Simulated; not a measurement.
**Geometry relaxation, with input and output: SbAs**

System: SbAs (2 atoms in the cell).
Method: DFT PBEsol, scalar-relativistic, plane waves, PAW, no spin polarisation.

The structure derives from an entry of the Crystallography Open Database. It belongs to a series of runs on one base structure; here: volume × 0.97, shape and atoms relaxed. Figures and captions count atoms from 1; the log counts them from 0 in places.

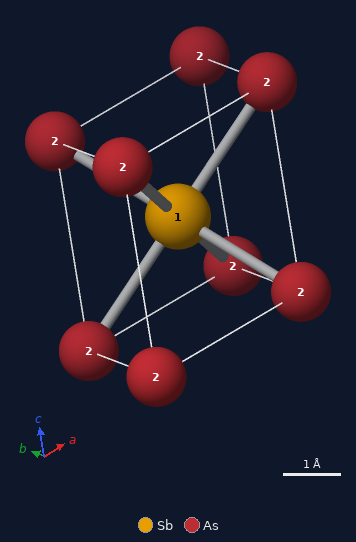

**Figure 1.** The starting structure (ball-and-stick view of the cell of the calculation, seen slightly off an axis; atoms are numbered from 1 in the order of the input). An atom can appear more than once, as a periodic image.

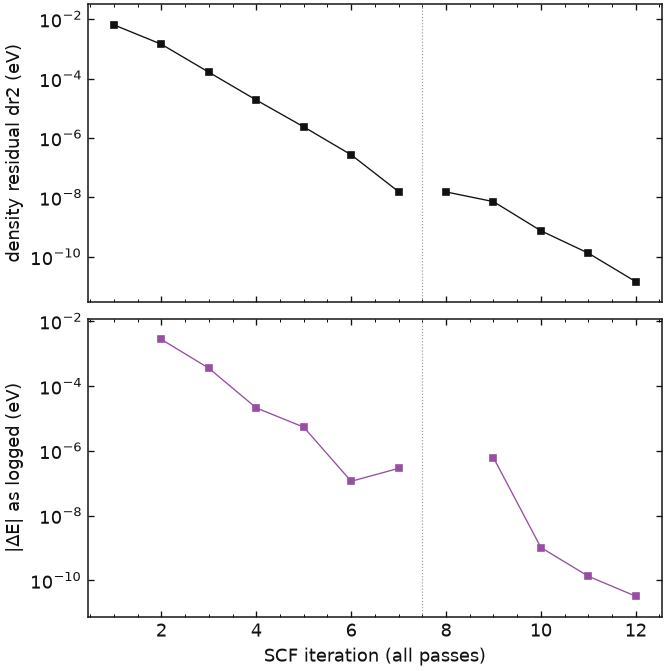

**Figure 2.** Convergence of the self-consistent field: density residual dr2 and size of the energy change against the SCF iteration. The dotted lines part the SCF passes of the relaxation: geometry steps, rejected trials and re-solves on a re-selected basis. The passes take 7 and 5 iterations.

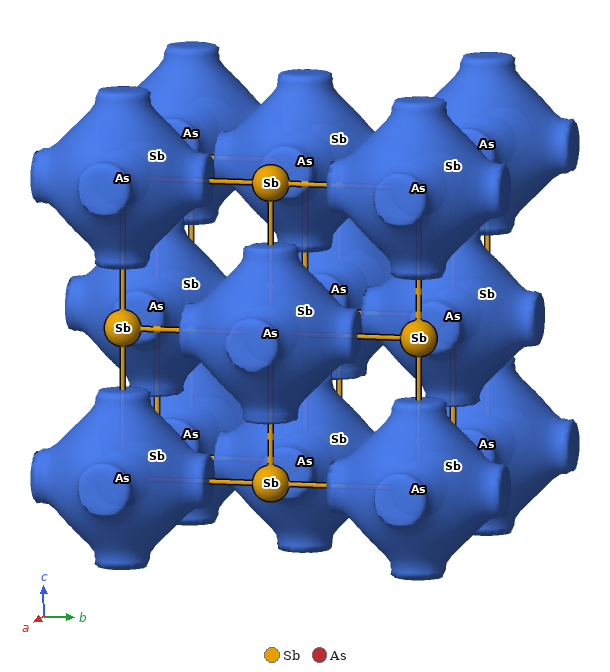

**Figure 3.** Isosurface of the ELF at 0.45 (blue), seen slightly off an axis. Core shells and regions of very low density are left out. Sticks mark near contacts. The outline is the cell set on symmetry axes. Along the contacts the grid gives the following. Sb–As (2.85 Å): the ELF is about 0.55 at the midpoint. The fields are those of the smooth PAW valence density.

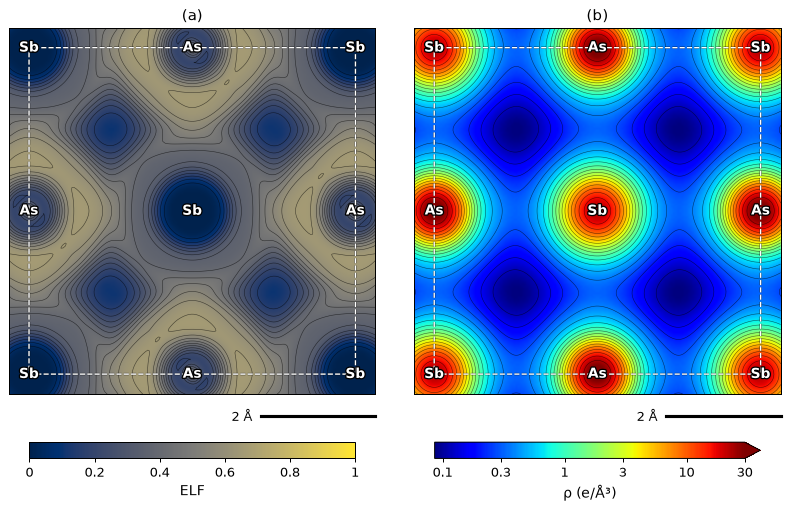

**Figure 4.** (a) ELF; (b) valence electron density on the (001) plane of the conventional cell. Sb–As (2.85 Å): the density is about 0.32 e/Å³ at the midpoint; the ELF is about 0.55 at the midpoint. Away from the nuclei the density in this plane falls to 0.09 e/Å³ at its lowest.

The input and output of the run follow.

The input
```yaml
crystal:
  lattice:
    - [2.0170926226, 1.1645689686, 3.2936117238]
    - [-2.0170926226, 1.1645689686, 3.2936117238]
    - [0.0, -2.3291379373, 3.2936117238]
  atoms:
    - { symbol: Sb, position: [0.5, 0.5, 0.5] }
    - { symbol: As, position: [0.0, 0.0, 0.0] }
basis:
  ecutwfc: 420
kpoints:
  mp_grid: { grid: [12, 12, 12] }
hamiltonian:
  xc: pbesol
scf:
  occupations: { method: gaussian, width: 0.1 }
output:
  forces: true
  stress: true
  eigenvalues: true
  write_density: true
  write_potential: true
  elf: true
  volumetric_format: npy
relax:
  adjacent_minimum: "off"
  f_tol: 0.01
  max_steps: 30
  cell: { stress_tol: 0.1, fix: [volume] }
```

Launch command:
```bash
dft run input.yaml --threads 1 --pin off --max-ram 2560MiB --backend cpu --events-out ev --progress --plain --runs-dir out
```

The program's output
```
Engine: dft, aarch64-unknown-linux-gnu
Pseudopotentials: kind: paw
Pseudopotential: Sb, paw, valence charge 15, recommended cutoff 420 eV (normal), Sb.paw
Pseudopotential: As, paw, valence charge 15, recommended cutoff 420 eV (normal), As.paw
Functional definition: PBEsol
  exchange = pbesol_x
  correlation = pbesol_c
Crystal: 2 atoms, lattice volume = 46.421 Å³
Basis set: ecut = 420 eV, 893 PW (Γ), exchange–correlation on 54×54×54 points (8 copies of the dense FFT grid, shifted against one another)
Bands: 19, of which v1, the nominal top of the filled ones, is band 15 counted from 1 (14 counted from 0)
Symmetry: 12 space group operations
Space group: R-3m (ITA 166), of the structure as read, at distance tolerance 3.6e-5 Å
k-points: 189 of 1728
Non-local potential: Sb, projectors of the file, l = 0: 2, l = 1: 2, l = 2: 2, l = 3: 2
Non-local potential: As, projectors of the file, l = 0: 2, l = 1: 2, l = 2: 3, l = 3: 1
PAW form: soft (Blöchl's): semilocal exchange-correlation on the pseudo side does not see the compensation charge
PAW frozen core: Sb, regenerated for the run's functional, and the local potential with it (the file was generated under x = pbe(κ = 0.804, μ = 0.2195149727645171), c = pbe(β = 0.06672455060314922))
PAW frozen core: As, regenerated for the run's functional, and the local potential with it (the file was generated under x = pbe(κ = 0.804, μ = 0.2195149727645171), c = pbe(β = 0.06672455060314922))
PAW one-centre angular grid: Sb, 590 points (default); XC on 64 Gauss nodes
PAW one-centre angular grid: As, 590 points (default); XC on 64 Gauss nodes
Initial density: superposition of atomic densities (neutral atoms: chi_scale 0, normalization atom), corrected by the library's trained network
Initial wavefunctions: pseudopotential atomic-orbital guess
Functional: x = pbesol(κ = 0.804, μ = 0.12345679012345678), c = pbesol(β = 0.046)
SCF iter   1: F=—  HF=-11221.041216 eV  |F-HF|=—  |Δ(HF+E_count)|=         —  Δρ=2.94e-3  dr2=6.42e-3  ethr=1.77e-3  ⟨swp⟩=5.6  Hψ=17313  notcnv=0
preconditioner: auto → Kerker (q_TF=auto, 2.537 Å⁻¹)  [metal: Δε(μ)=0.067 eV  Ē_g=9.717 eV  σ=0.100 eV  W_gap=0.33  n_scr=14 (ndim 8)  ℏωp=17.2 eV  f_vac=0.000  D(μ)=0.99/eV (n_scr^D=8)]
SCF iter   2: F=—  HF=-11221.038476 eV  |F-HF|=—  |Δ(HF+E_count)|=   2.74e-3  Δρ=1.63e-3  dr2=1.43e-3  ethr=2.14e-5  ⟨swp⟩=2.5  Hψ=8042  notcnv=0
SCF iter   3: F=—  HF=-11221.038122 eV  |F-HF|=—  |Δ(HF+E_count)|=   3.54e-4  Δρ=4.74e-4  dr2=1.64e-4  ethr=4.76e-6  ⟨swp⟩=2.0  Hψ=6448  notcnv=0
SCF iter   4: F=—  HF=-11221.038101 eV  |F-HF|=—  |Δ(HF+E_count)|=   2.11e-5  Δρ=2.07e-4  dr2=1.90e-5  ethr=5.46e-7  ⟨swp⟩=2.3  Hψ=4986  notcnv=0
SCF iter   5: F=—  HF=-11221.038107 eV  |F-HF|=—  |Δ(HF+E_count)|=   5.39e-6  Δρ=6.19e-5  dr2=2.38e-6  ethr=6.35e-8  ⟨swp⟩=2.0  Hψ=5431  notcnv=0
SCF iter   6: F=—  HF=-11221.038107 eV  |F-HF|=—  |Δ(HF+E_count)|=   1.15e-7  Δρ=3.54e-5  dr2=2.73e-7  ethr=7.93e-9  ⟨swp⟩=2.0  Hψ=5496  notcnv=0
SCF iter   7: F=-11221.038107 eV  HF=-11221.038107 eV  |F-HF|=3.87e-10  |Δ(HF+E_count)|=   2.88e-7  Δρ=7.26e-6  dr2=1.57e-8  ethr=3.33e-10  ⟨swp⟩=9.3  Hψ=25000  notcnv=0
SCF 1 converged in 7 iterations: F = -11221.038107 eV  dr2 = 1.57e-8
  greatest PAW one-centre occupation: 0.999 electrons in one spin orbital (limit 2), on the As atom at site 1 (counted from 0), in its partial waves of l = 2
relax step   1: F+E_penalty+E_count = -11221.03810657 eV  Δ(F+E_penalty+E_count) = +0.000e0 eV  max|allowed force component| = 1.680e-29 eV/Å  Δτ_max = 0.0000 Å  P = +2.407 GPa  Ω = 46.421 Å³  fix = [volume]  reactions: volume +2.407 GPa  (7 SCF iters, dr2 threshold 1.00e-7 eV, accepted)
Initial density: handed on by an earlier stage of this run
Initial wavefunctions: pseudopotential atomic-orbital guess (no wavefunctions were taken with the density)
iter 1 solved again at ethr=1.31e-7 eV; its pass at ethr=3.10e-3 eV (dr2=3.93e-5 eV) is discarded
SCF iter   1: F=—  HF=-11221.038106 eV  |F-HF|=—  |Δ(HF+E_count)|=         —  Δρ=7.12e-6  dr2=1.54e-8  ethr=1.31e-7  ⟨swp⟩=2.7  Hψ=25558  notcnv=0
eigensolver tolerance schedule: the retry pair's looser diagonalisation over-reported the residual by 2550.44 of it (diagonalisation noise at 0.12 of the residual, at the tolerance the schedule requests for it); recorded, not acted on — ethr = c·dr2/N_el stays at c = 1.0e-1
preconditioner: auto → Kerker (q_TF=auto, 2.537 Å⁻¹)  [metal: Δε(μ)=0.067 eV  Ē_g=9.720 eV  σ=0.100 eV  W_gap=0.35  n_scr=14 (ndim 8)  ℏωp=17.2 eV  f_vac=0.000  D(μ)=1.01/eV (n_scr^D=8)]
SCF iter   2: F=—  HF=-11221.038107 eV  |F-HF|=—  |Δ(HF+E_count)|=   6.15e-7  Δρ=4.56e-6  dr2=7.26e-9  ethr=5.14e-11  ⟨swp⟩=3.4  Hψ=7865  notcnv=0
SCF iter   3: F=—  HF=-11221.038107 eV  |F-HF|=—  |Δ(HF+E_count)|=   1.04e-9  Δρ=1.08e-6  dr2=7.58e-10  ethr=2.42e-11  ⟨swp⟩=2.5  Hψ=4413  notcnv=0
SCF iter   4: F=—  HF=-11221.038107 eV  |F-HF|=—  |Δ(HF+E_count)|=  1.35e-10  Δρ=5.93e-7  dr2=1.34e-10  ethr=2.53e-12  ⟨swp⟩=2.0  Hψ=6416  notcnv=0
SCF iter   5: F=-11221.038107 eV  HF=-11221.038107 eV  |F-HF|=2.55e-11  |Δ(HF+E_count)|=  3.27e-11  Δρ=2.28e-7  dr2=1.47e-11  ethr=1.00e-12  ⟨swp⟩=6.2  Hψ=17027  notcnv=0
SCF 2 converged in 5 iterations: F = -11221.038107 eV  dr2 = 1.47e-11
relax step   2: F+E_penalty+E_count = -11221.03810657 eV  Δ(F+E_penalty+E_count) = -2.028e-9 eV  max|allowed force component| = 4.207e-30 eV/Å  Δτ_max = 0.0000 Å  P = +2.407 GPa  Ω = 46.421 Å³  fix = [volume]  reactions: volume +2.407 GPa  stress off target by 1.54e-3 GPa on what of the cell is left free  SCF on the basis re-selected at this cell (its energy is not comparable with the rows above)  (5 SCF iters)
basis re-selected at this cell: Δ(F+E_penalty+E_count) = -2.028e-9 eV, ΔP = -0.000 GPa vs the last step (what re-selecting the basis moved, of the pressure what is left beyond the Pulay correction that the steps carried, after the strain that the cell walked since its last selection, with what the two solves' SCF thresholds leave and, on support functions, any second-order correction that the steps lacked; it is no measure of the basis error at this ecutwfc). This SCF's stress stands 1.54e-3 GPa from its target on what of the cell is left free (relax.cell.stress_tol is 1.00e-1 GPa) and its largest allowed force component is 4.21e-30 eV/Å (relax.f_tol is 1.00e-2 eV/Å): within both
SCF converged after 5 iterations
Free energy (F): -11221.038107 eV
Harris-Foulkes:  -11221.038107 eV  (|F-HF|=2.55e-11)
Internal energy: -11221.033067 eV  (E = F + TS)
E sigma→0 (E₀):  -11221.035587 eV
Entropy (-TS):   -0.005040 eV (-2.520 meV/atom)
Fermi energy:    11.658282 eV
--- Per-component energies (eV) ---
  E_band       = -360.211073
  E_kinetic    = 311.603293
  E_local      = -3067.066255  (includes V_loc(G=0)·N_el)
  E_nonlocal   = -304.300649
  E_hartree    = 1569.271581
  E_xc         = -217.231994
  E_vxc        = -177.210428  (∫ρ·V_xc dr)
  E_paw        = -6291.973562  (= ΣΔE_a)
  E_vpaw       = -261.780105  (= ΣTr[D̂ρ^β])
  E_aug_tail   = 0.000006  (compensation charges beyond the density's cutoff)
  E_ewald      = -3222.633772
  E_core_change = 1.298286  (= ΣΔE_core)
  E_smearing   = -0.005040  (= −TS)
  E_closure    = 0.000000  (closes the sum)
  Σ components = -11221.038107   (vs F -11221.038107, Δ=0.00e0)
--- Forces (eV/Å), atoms counted from 1 ---
  atom   1  Sb    -0.00000000    -0.00000000     0.00000000
  atom   2  As    -0.00000000     0.00000000     0.00000000
  max |Σ_I F_I| component: 8.41e-30 eV/Å
--- Stress (GPa, compression-positive) ---
        2.405859      -0.000000      -0.000000
        0.000000       2.405859      -0.000000
       -0.000000      -0.000000       2.408170
  P = ⅓ Tr σ = 2.4066 GPa (24.066 kbar)
--- Band table (eV; the first three rows and the last of 189) ---
  k-point 0: bands = ["-24.1635", "-24.1635", "-24.1571", "-24.1571", "-24.1570", "-17.6052", "-17.6052", "-17.6030", "-17.6030", "-17.6030", "-2.5183", "7.0774", "9.7328", "9.7328", "9.7339", "15.5442", "15.5447", "15.5447", "16.9035"]
  k-point 1: bands = ["-24.1634", "-24.1634", "-24.1570", "-24.1570", "-24.1570", "-17.6056", "-17.6056", "-17.6028", "-17.6025", "-17.6025", "-2.4302", "6.5606", "9.7444", "9.7453", "10.0674", "15.0901", "15.0903", "15.2003", "16.8165"]
  k-point 2: bands = ["-24.1632", "-24.1632", "-24.1569", "-24.1568", "-24.1568", "-17.6067", "-17.6067", "-17.6025", "-17.6010", "-17.6010", "-2.1670", "5.4726", "9.7895", "9.7904", "10.6122", "14.1745", "14.1746", "14.4873", "16.8873"]
  k-point 188: bands = ["-24.1624", "-24.1624", "-24.1565", "-24.1560", "-24.1560", "-17.6117", "-17.6117", "-17.6010", "-17.5944", "-17.5944", "0.0929", "1.2294", "10.5361", "10.5361", "11.3338", "11.3338", "11.4643", "12.4496", "20.9040"]
--- Relaxed structure (1 steps of the walk, 1 accepted, 1 SCFs on fresh bases) ---
  F+E_penalty+E_count = -11221.03810657 eV   max|allowed force component| = 4.207e-30 eV/Å   (the final SCF, on the basis selected at the relaxed cell)
  cell:  # Å, volume = 46.4210 Å³
    - [2.0170926225955097, 1.164568968619259, 3.293611723805893]
    - [-2.0170926225955097, 1.164568968619259, 3.293611723805893]
    - [0.0, -2.3291379372885177, 3.2936117237882137]
  atoms:
    - { symbol: Sb, position: [0.5, 0.5, 0.5] }
    - { symbol: As, position: [0.0, 0.0, 0.0] }
```

Trajectory as extended XYZ (Å, eV, eV/Å), 2 frames, from step=1 to step=2
```
2
Lattice="2.0171 1.1646 3.2936 -2.0171 1.1646 3.2936 0.0000 -2.3291 3.2936" Properties=species:S:1:pos:R:3:forces:R:3 step=1 energy=-11221.03811 pressure_GPa=2.41
Sb    0.0000    0.0000    4.9404    0.0000   0.0000   0.0000
As    0.0000    0.0000    0.0000    0.0000   0.0000   0.0000
2
Lattice="2.0171 1.1646 3.2936 -2.0171 1.1646 3.2936 0.0000 -2.3291 3.2936" Properties=species:S:1:pos:R:3:forces:R:3 step=2 energy=-11221.03811 pressure_GPa=2.41
Sb    0.0000    0.0000    4.9404    0.0000   0.0000   0.0000
As    0.0000    0.0000    0.0000    0.0000   0.0000   0.0000
```

Results in brief

| quantity | value |
| --- | --- |
| outcome | converged |
| space group (tolerance 0.01 Å) | Fm-3m (225) |
| electrons treated | 30 |
| free energy | −11221.0381 eV |
| Fermi energy | 11.658 eV |
| gap on the k-point mesh | none (metallic) |
| pressure | 2.41 GPa |
| final volume | 46.42 Å³ |
| largest force (length of the vector) at the end | under 0.001 eV/Å |
| final cell | a = 4.034 Å, b = 4.034 Å, c = 4.034 Å, α = 60.00°, β = 60.00°, γ = 60.00° |
| hardware | 1 thread of Arm Neoverse V1, 24 GiB of memory available, shared host |
| wall time | 21 s |
| peak memory | 0.44 GiB |
